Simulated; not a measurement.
Cu: geometry relaxation (part 1 of 2)

- system: Cu (slab, 8 atoms in the cell)
- method: DFT RPBE, scalar-relativistic, plane waves, PAW, no spin polarisation

The structure derives from an entry of the Crystallography Open Database. The input holds or restrains some coordinates. Figures and captions count atoms from 1; the log counts them from 0 in places.

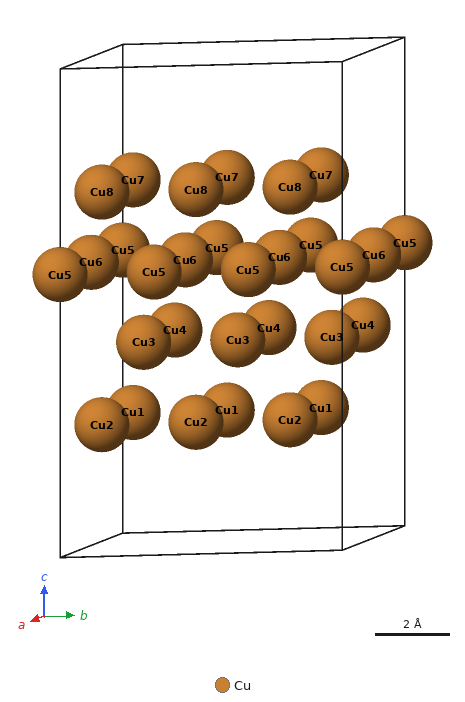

Figure 1. The starting structure (spheres-only view of the 1 × 3 repeat of the cell, with the vacuum cut short, seen slightly off an axis; atoms are numbered from 1 in the order of the input). An atom can appear more than once, as a periodic image.

**Input**
```yaml
crystal:
  lattice:
    - [5.1947230328, 0.0, 0.0]
    - [-1.2986807582, 2.249381056, 0.0]
    - [0.0, 0.0, 23.3622103927]
  atoms:
    - { symbol: Cu, position: [0.3333333333, 0.3333333333, 0.3638354358] }
    - { symbol: Cu, position: [0.8333333333, 0.3333333333, 0.3638354358] }
    - { symbol: Cu, position: [0.6666666667, 0.6666666667, 0.4546118119] }
    - { symbol: Cu, position: [0.1666666667, 0.6666666667, 0.4546118119] }
    - { symbol: Cu, position: [0.0, 0.0, 0.5453881881] }
    - { symbol: Cu, position: [0.5, 0.0, 0.5453881881] }
    - { symbol: Cu, position: [0.3333333333, 0.3333333333, 0.6361645642] }
    - { symbol: Cu, position: [0.8333333333, 0.3333333333, 0.6361645642] }
basis:
  ecutwfc: 420
kpoints:
  mp_grid: { grid: [7, 13, 1] }
hamiltonian:
  xc: rpbe
scf:
  occupations: { method: gaussian, width: 0.1 }
output:
  forces: true
  eigenvalues: true
relax:
  adjacent_minimum: "off"
  f_tol: 0.03
  max_steps: 70
  constraints: [{ sites: [0, 1, 2, 3] }]
efield:
  axis: 3
  dipole_correction: true
```

Launch command:
```bash
dft run input.yaml --threads 2 --pin off --max-ram 5120MiB --backend cpu --events-out ev --progress --plain --runs-dir out
```

**Log**
```
Warning: crystal.symmetry: narrowed to the stabiliser of the k-point mesh — unitary ops 4 → 2; excluded 2 operations that carry a point of the 7×13×1 mesh (shift [0, 0, 0]) off the mesh (the run samples exactly the mesh kpoints.mp_grid names, as under crystal.symmetry.detect: false, and its converged state has the mesh's symmetry, not the crystal's; ε∞, the Born charges and the force constants of a linear response (`dielectric:` by the response, `phonons.method: dfpt`) are averaged over those of the crystal's operations that the state keeps within a tolerance, where `mesh_tensors`, `unaveraged_element` or `gamma_mean_max_change_ev_ang2` stands beside them; a row that `dielectric.field_direction` solves alone is averaged likewise, with nothing beside; a Γ-centred mesh of equal divisions is mapped onto itself by every operation and keeps the whole group, as does a half-shifted one under kpoints.further_shifts: images)
Engine: dft, x86_64-unknown-linux-gnu
Pseudopotentials: kind: paw
Pseudopotential: Cu, paw, valence charge 19, recommended cutoff 420 eV (normal), Cu.paw
Functional definition: RPBE
  parameter kappa = 0.804
  parameter beta = 0.06672455060314922
  exchange = rpbe_x(kappa = kappa, mu = beta*pi^2/3)
  correlation = pbe_c(beta = beta)
Crystal: 8 atoms, lattice volume = 272.985 Å³
Basis set: ecut = 420 eV, 5385 PW (Γ), exchange–correlation on 72×36×320 points (8 copies of the dense FFT grid, shifted against one another)
Bands: 92, of which v1, the nominal top of the filled ones, is band 76 counted from 1 (75 counted from 0)
Symmetry: 2 space group operations
k-points: 46 of 91 (time reversal used)
Non-local potential: Cu, projectors of the file, l = 0: 3, l = 1: 2, l = 2: 3, l = 3: 1
PAW form: soft (Blöchl's): semilocal exchange-correlation on the pseudo side does not see the compensation charge
PAW frozen core: Cu, regenerated for the run's functional, and the local potential with it (the file was generated under x = pbe(κ = 0.804, μ = 0.2195149727645171), c = pbe(β = 0.06672455060314922))
PAW one-centre angular grid: Cu, 590 points (default); XC on 64 Gauss nodes
Initial density: superposition of atomic densities (neutral atoms: chi_scale 0, normalization atom), corrected by the library's trained network
Initial wavefunctions: pseudopotential atomic-orbital guess
Functional: x = rpbe, c = pbe(β = 0.06672455060314922)
SCF iter   1: F=—  HF=-53041.297007 eV  |F-HF|=—  |Δ(HF+E_count)|=         —  Δρ=6.19e-3  dr2=5.67e-2  ethr=1.77e-3  p=0.000 e·Å  D=4.27e-14 V/Å  ΔV_dip=-0.00 eV  dr2_dipole=7.08e-10  V_vac-E_F(+/−)=4.73/4.73 eV  ⟨swp⟩=7.2  Hψ=17425  notcnv=0  defer=163
efield: sawtooth ramp at fractional position 0.9500 (placed from the atoms, in the widest stretch of the axis that holds none; the zero of the levels goes with the place), width 0.1000; the density the first Hamiltonian is built on has a dipole p = 0.000 e·Å; the dipole correction subtracts the counter field D = 4.27e-14 V/Å, which shifts the + side's vacuum level by -0.00 eV against the − side's; the planar-averaged density in the ramp window peaks in size at 5.1e-5 e/Å³
preconditioner: auto → LDOS  [metal: Δε(μ)=0.011 eV  Ē_g=8.141 eV  σ=0.100 eV  W_gap=0.06  n_scr=54 (ndim 8)  ℏωp=21.1 eV  f_vac=0.594  D(μ)=3.12/eV (n_scr^D=16)  β→1.0]
SCF iter   2: F=—  HF=-53041.426308 eV  |F-HF|=—  |Δ(HF+E_count)|=   1.29e-1  Δρ=1.90e-2  dr2=5.43e-1  ethr=3.73e-5  p=-0.000 e·Å  D=-1.76e-6 V/Å  ΔV_dip=0.00 eV  dr2_dipole=1.39e-10  V_vac-E_F(+/−)=4.56/4.56 eV  ⟨swp⟩=3.0  Hψ=9799  notcnv=0  defer=464
SCF iter   3: F=—  HF=-53041.299118 eV  |F-HF|=—  |Δ(HF+E_count)|=   1.27e-1  Δρ=1.04e-3  dr2=2.18e-3  ethr=3.73e-5  p=-0.000 e·Å  D=-2.06e-6 V/Å  ΔV_dip=0.00 eV  dr2_dipole=4.37e-10  V_vac-E_F(+/−)=4.67/4.67 eV  ⟨swp⟩=2.5  Hψ=7644  notcnv=0  defer=464
SCF iter   4: F=—  HF=-53041.298901 eV  |F-HF|=—  |Δ(HF+E_count)|=   2.17e-4  Δρ=1.04e-3  dr2=1.79e-3  ethr=1.43e-6  p=-0.000 e·Å  D=-9.24e-7 V/Å  ΔV_dip=0.00 eV  dr2_dipole=6.00e-11  V_vac-E_F(+/−)=4.65/4.65 eV  ⟨swp⟩=3.0  Hψ=8371  notcnv=0  defer=353
SCF iter   5: F=—  HF=-53041.298576 eV  |F-HF|=—  |Δ(HF+E_count)|=   3.25e-4  Δρ=1.48e-4  dr2=8.86e-5  ethr=1.18e-6  p=-0.000 e·Å  D=-6.28e-7 V/Å  ΔV_dip=0.00 eV  dr2_dipole=1.79e-11  V_vac-E_F(+/−)=4.65/4.65 eV  ⟨swp⟩=2.0  Hψ=5653  notcnv=0  defer=353
SCF iter   6: F=-53041.298570 eV  HF=-53041.298575 eV  |F-HF|=5.08e-6  |Δ(HF+E_count)|=   5.98e-7  Δρ=7.02e-5  dr2=1.13e-5  ethr=1.48e-8  p=-0.000 e·Å  D=-1.97e-7 V/Å  ΔV_dip=0.00 eV  dr2_dipole=7.14e-13  V_vac-E_F(+/−)=4.65/4.65 eV  ⟨swp⟩=15.1  Hψ=22871  notcnv=0
SCF 1 converged in 6 iterations: F = -53041.298570 eV  dr2 = 1.13e-5
  greatest PAW one-centre occupation: 1.000 electrons in one spin orbital (limit 2), on the Cu atom at site 1 (counted from 0), in its partial waves of l = 0
relax step   1: F+E_penalty+E_count = -53041.29857017 eV  Δ(F+E_penalty+E_count) = +0.000e0 eV  max|allowed force component| = 7.581e-2 eV/Å  Δτ_max = 0.0000 Å  (6 SCF iters, dr2 threshold 2.25e-5 eV, accepted)
Initial density: handed on by an earlier stage of this run
Initial wavefunctions: those handed on with the density
iter 1 solved again at ethr=1.77e-6 eV; its pass at ethr=3.10e-3 eV (dr2=2.69e-3 eV) is discarded
SCF iter   1: F=—  HF=-53041.301410 eV  |F-HF|=—  |Δ(HF+E_count)|=         —  Δρ=1.29e-3  dr2=2.56e-3  ethr=1.77e-6  p=-0.000 e·Å  D=-7.93e-7 V/Å  ΔV_dip=0.00 eV  dr2_dipole=7.99e-5  V_vac-E_F(+/−)=4.65/4.65 eV  ⟨swp⟩=2.6  Hψ=12471  notcnv=0  defer=469
efield: sawtooth ramp at fractional position 0.9500 (handed on by an earlier solve), width 0.1000; the density the first Hamiltonian is built on has a dipole p = -0.000 e·Å; the dipole correction subtracts the counter field D = -7.93e-7 V/Å, which shifts the + side's vacuum level by +0.00 eV against the − side's; the planar-averaged density in the ramp window peaks in size at 1.9e-5 e/Å³
preconditioner: auto → LDOS  [metal: Δε(μ)=0.020 eV  Ē_g=8.141 eV  σ=0.100 eV  W_gap=0.11  n_scr=54 (ndim 8)  ℏωp=21.1 eV  f_vac=0.596  D(μ)=3.16/eV (n_scr^D=16)  β→1.0]
SCF iter   2: F=—  HF=-53041.301218 eV  |F-HF|=—  |Δ(HF+E_count)|=   1.92e-4  Δρ=1.46e-3  dr2=3.94e-3  ethr=1.68e-6  p=-0.001 e·Å  D=-6.57e-4 V/Å  ΔV_dip=0.02 eV  dr2_dipole=1.91e-4  V_vac-E_F(+/−)=4.67/4.65 eV  ⟨swp⟩=2.0  Hψ=7166  notcnv=0  defer=469
SCF iter   3: F=—  HF=-53041.300851 eV  |F-HF|=—  |Δ(HF+E_count)|=   3.67e-4  Δρ=1.17e-3  dr2=2.42e-3  ethr=1.68e-6  p=0.000 e·Å  D=3.31e-4 V/Å  ΔV_dip=-0.01 eV  dr2_dipole=1.07e-4  V_vac-E_F(+/−)=4.64/4.65 eV  ⟨swp⟩=2.0  Hψ=7073  notcnv=0  defer=469
SCF iter   4: F=—  HF=-53041.300483 eV  |F-HF|=—  |Δ(HF+E_count)|=   3.68e-4  Δρ=4.63e-4  dr2=3.80e-4  ethr=1.59e-6  p=0.001 e·Å  D=3.48e-4 V/Å  ΔV_dip=-0.01 eV  dr2_dipole=1.17e-5  V_vac-E_F(+/−)=4.64/4.65 eV  ⟨swp⟩=2.4  Hψ=5108  notcnv=0  defer=469
SCF iter   5: F=—  HF=-53041.300430 eV  |F-HF|=—  |Δ(HF+E_count)|=   5.32e-5  Δρ=1.19e-4  dr2=2.48e-5  ethr=2.50e-7  p=0.000 e·Å  D=2.22e-4 V/Å  ΔV_dip=-0.01 eV  dr2_dipole=1.39e-6  V_vac-E_F(+/−)=4.65/4.65 eV  ⟨swp⟩=2.0  Hψ=5401  notcnv=0  defer=469
SCF iter   6: F=—  HF=-53041.300553 eV  |F-HF|=—  |Δ(HF+E_count)|=   1.23e-4  Δρ=1.90e-5  dr2=1.04e-6  ethr=1.63e-8  p=0.000 e·Å  D=2.29e-4 V/Å  ΔV_dip=-0.01 eV  dr2_dipole=1.48e-7  V_vac-E_F(+/−)=4.65/4.65 eV  ⟨swp⟩=2.3  Hψ=5853  notcnv=0  defer=469
iter 7 did not close the SCF: its close was put off until two iterations running show no level that it waits for move by more than its bar (scf_convergence_deferred on its scf_iter line)
SCF iter   7: F=-53041.300556 eV  HF=-53041.300555 eV  |F-HF|=9.08e-7  |Δ(HF+E_count)|=   2.07e-6  Δρ=5.43e-6  dr2=4.13e-8  ethr=6.58e-11  p=0.000 e·Å  D=2.16e-4 V/Å  ΔV_dip=-0.01 eV  dr2_dipole=8.40e-12  V_vac-E_F(+/−)=4.65/4.65 eV  ⟨swp⟩=11.4  Hψ=23992  notcnv=0
iter 8 did not close the SCF: its close was put off until two iterations running show no level that it waits for move by more than its bar (scf_convergence_deferred on its scf_iter line)
SCF iter   8: F=-53041.300556 eV  HF=-53041.300556 eV  |F-HF|=2.11e-7  |Δ(HF+E_count)|=   7.00e-7  Δρ=4.02e-6  dr2=3.17e-8  ethr=2.71e-11  p=0.000 e·Å  D=2.09e-4 V/Å  ΔV_dip=-0.00 eV  dr2_dipole=6.00e-13  V_vac-E_F(+/−)=4.65/4.65 eV  ⟨swp⟩=6.6  Hψ=17000  notcnv=0
SCF iter   9: F=-53041.300556 eV  HF=-53041.300556 eV  |F-HF|=1.28e-8  |Δ(HF+E_count)|=   2.19e-7  Δρ=1.47e-6  dr2=6.85e-9  ethr=2.08e-11  p=0.000 e·Å  D=2.05e-4 V/Å  ΔV_dip=-0.00 eV  dr2_dipole=2.67e-10  V_vac-E_F(+/−)=4.65/4.65 eV  ⟨swp⟩=6.1  Hψ=15804  notcnv=0
SCF 2 converged in 9 iterations: F = -53041.300556 eV  dr2 = 6.85e-9
relax step   2: F+E_penalty+E_count = -53041.30055580 eV  Δ(F+E_penalty+E_count) = -1.986e-3 eV  max|allowed force component| = 4.444e-2 eV/Å  Δτ_max = 0.0181 Å  (9 SCF iters, accepted)
SCF iter   1: F=—  HF=-53041.303816 eV  |F-HF|=—  |Δ(HF+E_count)|=         —  Δρ=1.89e-3  dr2=6.14e-3  ethr=3.82e-5  p=0.000 e·Å  D=2.04e-4 V/Å  ΔV_dip=-0.00 eV  dr2_dipole=4.16e-4  V_vac-E_F(+/−)=4.64/4.65 eV  ⟨swp⟩=3.0  Hψ=7822  notcnv=0  defer=469
efield: sawtooth ramp at fractional position 0.9500 (handed on by an earlier solve), width 0.1000; the density the first Hamiltonian is built on has a dipole p = 0.000 e·Å; the dipole correction subtracts the counter field D = 2.04e-4 V/Å, which shifts the + side's vacuum level by -0.00 eV against the − side's; the planar-averaged density in the ramp window peaks in size at 2.2e-5 e/Å³
preconditioner: auto → LDOS  [metal: Δε(μ)=0.021 eV  Ē_g=8.158 eV  σ=0.100 eV  W_gap=0.12  n_scr=54 (ndim 8)  ℏωp=21.1 eV  f_vac=0.597  D(μ)=3.08/eV (n_scr^D=16)  β→1.0]
SCF iter   2: F=—  HF=-53041.302599 eV  |F-HF|=—  |Δ(HF+E_count)|=   1.22e-3  Δρ=1.74e-3  dr2=5.53e-3  ethr=4.04e-6  p=-0.000 e·Å  D=-2.88e-4 V/Å  ΔV_dip=0.01 eV  dr2_dipole=8.37e-5  V_vac-E_F(+/−)=4.66/4.66 eV  ⟨swp⟩=2.0  Hψ=7841  notcnv=0  defer=473
SCF iter   3: F=—  HF=-53041.302651 eV  |F-HF|=—  |Δ(HF+E_count)|=   5.15e-5  Δρ=1.95e-3  dr2=6.36e-3  ethr=3.64e-6  p=0.001 e·Å  D=9.79e-4 V/Å  ΔV_dip=-0.02 eV  dr2_dipole=1.12e-4  V_vac-E_F(+/−)=4.63/4.65 eV  ⟨swp⟩=2.0  Hψ=7057  notcnv=0  defer=473
SCF iter   4: F=—  HF=-53041.301645 eV  |F-HF|=—  |Δ(HF+E_count)|=   1.01e-3  Δρ=7.49e-4  dr2=9.38e-4  ethr=3.64e-6  p=0.001 e·Å  D=8.24e-4 V/Å  ΔV_dip=-0.02 eV  dr2_dipole=7.49e-6  V_vac-E_F(+/−)=4.63/4.65 eV  ⟨swp⟩=2.0  Hψ=4933  notcnv=0  defer=473
SCF iter   5: F=—  HF=-53041.301477 eV  |F-HF|=—  |Δ(HF+E_count)|=   1.68e-4  Δρ=2.20e-4  dr2=7.68e-5  ethr=6.17e-7  p=0.001 e·Å  D=5.80e-4 V/Å  ΔV_dip=-0.01 eV  dr2_dipole=8.22e-7  V_vac-E_F(+/−)=4.64/4.65 eV  ⟨swp⟩=2.0  Hψ=5554  notcnv=0  defer=473
SCF iter   6: F=—  HF=-53041.301602 eV  |F-HF|=—  |Δ(HF+E_count)|=   1.25e-4  Δρ=4.30e-5  dr2=3.16e-6  ethr=5.05e-8  p=0.001 e·Å  D=5.53e-4 V/Å  ΔV_dip=-0.01 eV  dr2_dipole=1.30e-8  V_vac-E_F(+/−)=4.64/4.65 eV  ⟨swp⟩=2.1  Hψ=6173  notcnv=0  defer=473
SCF iter   7: F=—  HF=-53041.301604 eV  |F-HF|=—  |Δ(HF+E_count)|=   2.56e-6  Δρ=1.40e-5  dr2=3.69e-7  ethr=2.08e-9  p=0.001 e·Å  D=5.19e-4 V/Å  ΔV_dip=-0.01 eV  dr2_dipole=3.73e-8  V_vac-E_F(+/−)=4.64/4.65 eV  ⟨swp⟩=2.7  Hψ=7092  notcnv=0  defer=473
SCF iter   8: F=—  HF=-53041.301605 eV  |F-HF|=—  |Δ(HF+E_count)|=   1.08e-6  Δρ=9.13e-6  dr2=1.68e-7  ethr=6.58e-11  p=0.001 e·Å  D=5.08e-4 V/Å  ΔV_dip=-0.01 eV  dr2_dipole=1.18e-8  V_vac-E_F(+/−)=4.64/4.65 eV  ⟨swp⟩=13.2  Hψ=22402  notcnv=0
iter 9 did not close the SCF: its close was put off until two iterations running show no level that it waits for move by more than its bar (scf_convergence_deferred on its scf_iter line)
SCF iter   9: F=-53041.301605 eV  HF=-53041.301605 eV  |F-HF|=2.03e-8  |Δ(HF+E_count)|=   2.11e-7  Δρ=2.24e-6  dr2=2.46e-8  ethr=6.58e-11  p=0.001 e·Å  D=5.02e-4 V/Å  ΔV_dip=-0.01 eV  dr2_dipole=4.21e-9  V_vac-E_F(+/−)=4.64/4.65 eV  ⟨swp⟩=8.2  Hψ=16599  notcnv=0
SCF iter  10: F=-53041.301605 eV  HF=-53041.301605 eV  |F-HF|=3.26e-8  |Δ(HF+E_count)|=   1.07e-8  Δρ=1.34e-6  dr2=3.36e-9  ethr=1.62e-11  p=0.001 e·Å  D=5.01e-4 V/Å  ΔV_dip=-0.01 eV  dr2_dipole=2.68e-11  V_vac-E_F(+/−)=4.64/4.65 eV  ⟨swp⟩=4.0  Hψ=14169  notcnv=0
SCF 3 converged in 10 iterations: F = -53041.301605 eV  dr2 = 3.36e-9
relax step   3: F+E_penalty+E_count = -53041.30160548 eV  Δ(F+E_penalty+E_count) = -1.050e-3 eV  max|allowed force component| = 2.458e-3 eV/Å  Δτ_max = 0.0268 Å  (10 SCF iters, accepted)
```

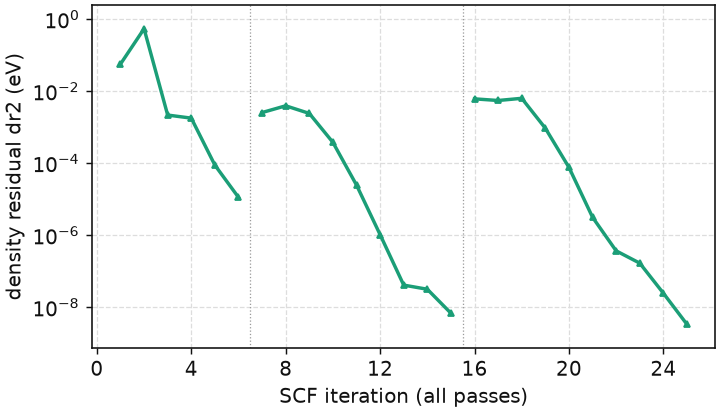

Figure 2. Convergence of the self-consistent field: density residual dr2 against the SCF iteration. The dotted lines part the SCF passes of the relaxation: geometry steps, rejected trials and re-solves on a re-selected basis. The passes take 6, 9 and 10 iterations.

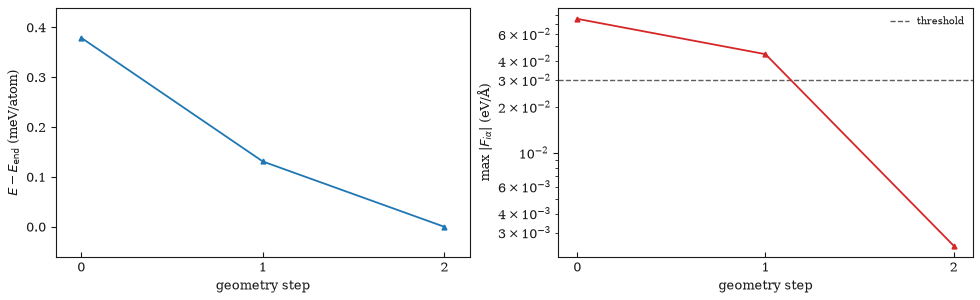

Figure 3. Progress of the restrained relaxation, step by step (the first geometry is step 0 here and step 1 in the log).

A run of the RPBE relaxation behind this (8 atoms in its input) took 3.1 min of wall time on 2 threads of Intel Xeon at 2.7 GHz, with a peak memory of 1.1 GiB. The host was shared, and the program was a development build.
